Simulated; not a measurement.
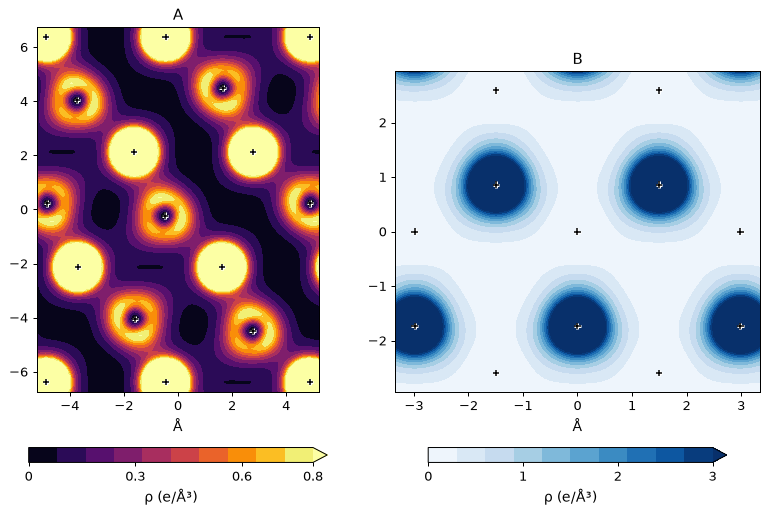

The valence electron density of 2 systems, each on a plane through atoms (crosses mark nuclei in the plane).

The calculation used DFT LDA, scalar-relativistic, plane waves, PAW.

System 1: InP₃, the (110) plane of the conventional cell. Space group R-3m.

```xyz
24
Lattice="7.3779 0.0000 0.0000 -3.6890 6.3895 0.0000 0.0000 0.0000 9.7370" Properties=species:S:1:pos:R:3 pbc="T T T"
In    0.0000    0.0000    2.6638
In    3.6890    2.1298    5.9095
In    0.0000    4.2597    9.1551
In    3.6890    2.1298    0.5819
In    0.0000    4.2597    3.8275
In    0.0000    0.0000    7.0731
P     2.0387    3.0826    2.6912
P    -1.6502    5.2124    5.9368
P     5.7277    0.9527    9.1825
P     3.6889    0.2243    2.6912
P     0.0000    2.3541    5.9368
P     3.6890    4.4839    9.1825
P     5.3391    3.0826    2.6912
P     1.6502    5.2124    5.9368
P     1.6503    0.9527    9.1825
P    -2.0388    5.4367    0.5545
P     5.3392    1.1771    3.8002
P     1.6503    3.3069    7.0458
P     2.0387    5.4367    0.5545
P     2.0387    1.1771    3.8002
P    -1.6502    3.3069    7.0458
P     0.0000    1.9055    0.5545
P     3.6890    4.0353    3.8002
P     0.0000    6.1651    7.0458
```

System 2: Al₂O₃, the (001) plane of the conventional cell. Space group R3m; a structure from a database of computed crystals, not necessarily the ambient phase.

Which map belongs to which system?

Panel A is system 1, InP₃: the plane holds In and P. In–P (2.61 Å): ρ is about 0.4 e/Å³ halfway. Panel B is system 2, Al₂O₃: the plane holds Al and O. Al–O (1.73 Å): ρ is about 0.82 e/Å³ halfway.

Wall-clock times: LDA cell relaxation (8 atoms), 15 s on 2 threads of AMD EPYC 9R45 (Zen 5); LDA single point (5 atoms), 21 s on 2 threads of Intel Xeon at 2.5 GHz (Skylake/Cascade Lake). Launch command: `dft run input.yaml --threads 2 --pin off --max-ram 5120MiB --backend cpu --events-out ev --progress --plain --runs-dir out`. This isn't a like-for-like benchmark. The hosts were shared, and the program was a development build.
